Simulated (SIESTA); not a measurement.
## A series of single points on NiSi

System: NiSi (Pmmn, 4 atoms in the cell).
Method: Kohn-Sham DFT of a periodic cell, PBEsol, PseudoDojo 0.4 standard, converted to PSML, spin-polarised (SIESTA 5.4.2).

The 7 runs differ only in the geometry, by an even scaling of the cell at fixed fractional positions. The structure derives from a Materials Project entry.

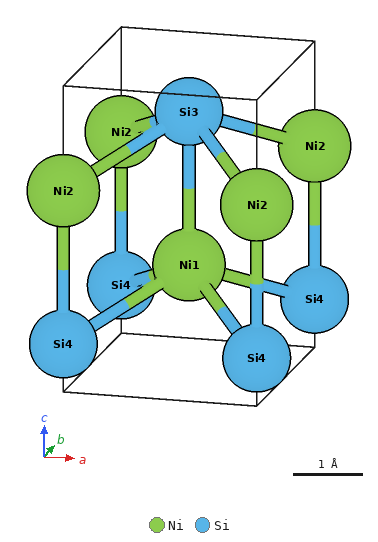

Figure 1. The structure of run 4 (ball-and-stick view of the cell of the calculation, seen slightly off an axis; atoms are numbered from 1 in the order of the input). An atom can appear more than once, as a periodic image.

### Input of run 4
```
SystemName                      SiNi
SystemLabel                     SiNi
NumberOfSpecies                 2
NumberOfAtoms                   4
%block ChemicalSpeciesLabel
  1  28 Ni
  2  14 Si
%endblock ChemicalSpeciesLabel

LatticeConstant                 1.0 Ang
%block LatticeVectors
     2.9427706600     0.0000000000     0.0000000000
     0.0000000000     3.2803255400     0.0000000000
     0.0000000000     0.0000000000     4.6774467600
%endblock LatticeVectors
AtomicCoordinatesFormat         Fractional
%block AtomicCoordinatesAndAtomicSpecies
     0.5000000000     0.5000000000     0.3424955900  1  Ni
     0.0000000000     0.0000000000     0.6575044100  1  Ni
     0.5000000000     0.5000000000     0.8431431600  2  Si
     0.0000000000     0.0000000000     0.1568568400  2  Si
%endblock AtomicCoordinatesAndAtomicSpecies

%block kgrid.MonkhorstPack
    7   0   0  0.0
    0   6   0  0.0
    0   0   4  0.0
%endblock kgrid.MonkhorstPack
XC.Functional                   GGA
XC.Authors                      PBEsol
PAO.BasisSize                   DZP
PAO.EnergyShift                 0.003 Ry
Mesh.Cutoff                     800 Ry
Spin                            polarized
%block DM.InitSpin
    1   1.000
    2   1.000
    3   0.000
    4   0.000
%endblock DM.InitSpin
OccupationFunction              FD
ElectronicTemperature           0.05 eV
MaxSCFIterations                200
SCF.MustConverge                false
SCF.Mixer.Method                Pulay
SCF.Mixer.Weight                0.1
SCF.Mixer.History               10
SCF.DM.Tolerance                5.0e-05
SCF.H.Tolerance                 1.0e-03 eV
WriteForces                     true
Charge.Mulliken                 end
%block PAO.Basis
  Ni 5
  n=3 0 2
    2.437 0.000
  n=4 0 2
    7.067 0.000
  n=3 1 2
    2.721 0.000
  n=4 1 1
    7.067
  n=3 2 2
    4.466 0.000
%endblock PAO.Basis
```

Command:
```bash
siesta SiNi.fdf > SiNi.out 2>&1
```

Run 2 differs from it as follows:
```diff
-     2.9427706600     0.0000000000     0.0000000000
-     0.0000000000     3.2803255400     0.0000000000
-     0.0000000000     0.0000000000     4.6774467600
+     2.9029986135     0.0000000000     0.0000000000
+     0.0000000000     3.2359913818     0.0000000000
+     0.0000000000     0.0000000000     4.6142302706
```

### Results, with one run withheld

| run | volume per atom (Å³) | free energy per atom, from the lowest run given (meV) | pressure (GPa) |
| --- | --- | --- | --- |
| 1 | 10.611 | 28.29 | 14.67 |
| 2 | 10.837 | ? | ? |
| 3 | 11.062 | 2.65 | 4.12 |
| 4 | 11.288 | 0.00 | −0.24 |
| 5 | 11.514 | 3.22 | −4.22 |
| 6 | 11.740 | 11.73 | −7.77 |
| 7 | 11.965 | 24.97 | −10.92 |

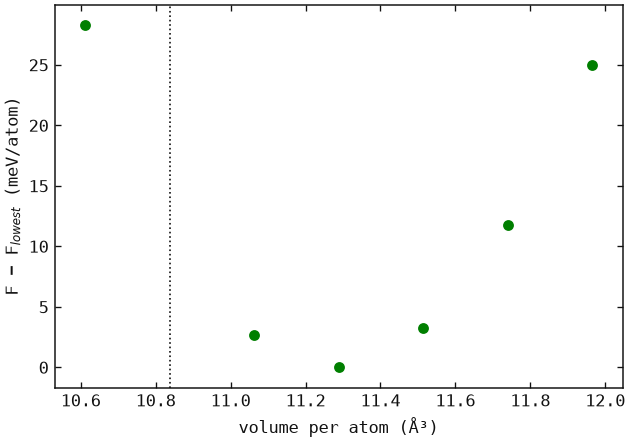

Figure 2. Free energy per atom of the runs given; the dotted line marks run 2.

What should run 2 give?

A cubic polynomial in V^(−2/3) (the Birch–Murnaghan form), fitted to the 6 runs given, misses them by at most 0.01 meV per atom. With x = V^(−2/3) − 0.19802 Å⁻², it reads F = 0.30221 − 736.07 x + 4.1851e+05 x² + 2.9875e+05 x³ (meV per atom). At run 2 it gives 11.82 meV per atom, and the run itself gives 11.77. The slope of the fit gives a pressure −dF/dV of 9.00 GPa there, and the run prints 8.95 GPa. The fit has its minimum at 11.273 Å³ per atom, where V d²F/dV² gives 210 GPa. Cell shape and fractional positions are held, so this is the stiffness under even scaling; the relaxed bulk modulus wasn't computed.

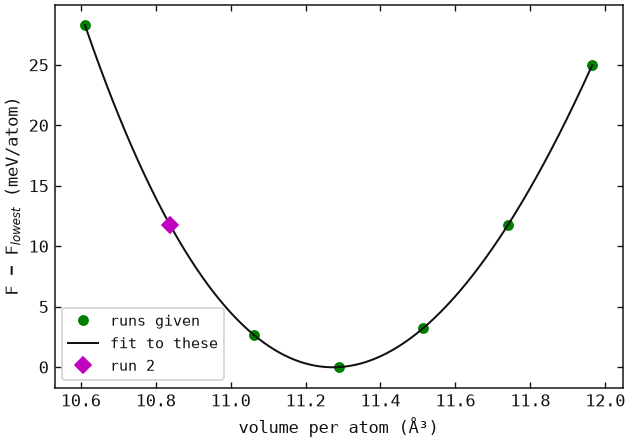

Figure 3. The fit and the withheld run.

### Some lines of the output (run 2)
```
[...]
outcell: Cell volume (Ang**3)        :     43.3464
stepf: Fermi-Dirac step function
siesta: Etot    =     -9345.068563
siesta: FreeEng =     -9345.076213
        iscf     Eharris(eV)        E_KS(eV)     FreeEng(eV)     dDmax    Ef(eV) dHmax(eV)
siesta: E_KS(eV) =            -9355.4730
siesta: E_KS - E_eggbox =     -9355.4730
siesta: Etot    =     -9355.472960
siesta: FreeEng =     -9355.478533
siesta:         Fermi =      -5.305270
siesta: Cell volume =         43.346441 Ang**3
    Orbital volume contribution        =           3.755184 eV
```

Notes: Points of doubt noted for this run: mulliken charges mean little with such far-reaching orbitals. With a small basis of atomic orbitals these values can differ much from converged plane-wave results.

Cost: 7 timed runs behind this (PBEsol single point; inputs of 4 atoms) needed 4.2 to 4.5 min of wall time each (median 4.3 min), on one thread of Arm Neoverse V2. The hosts were shared with other jobs.
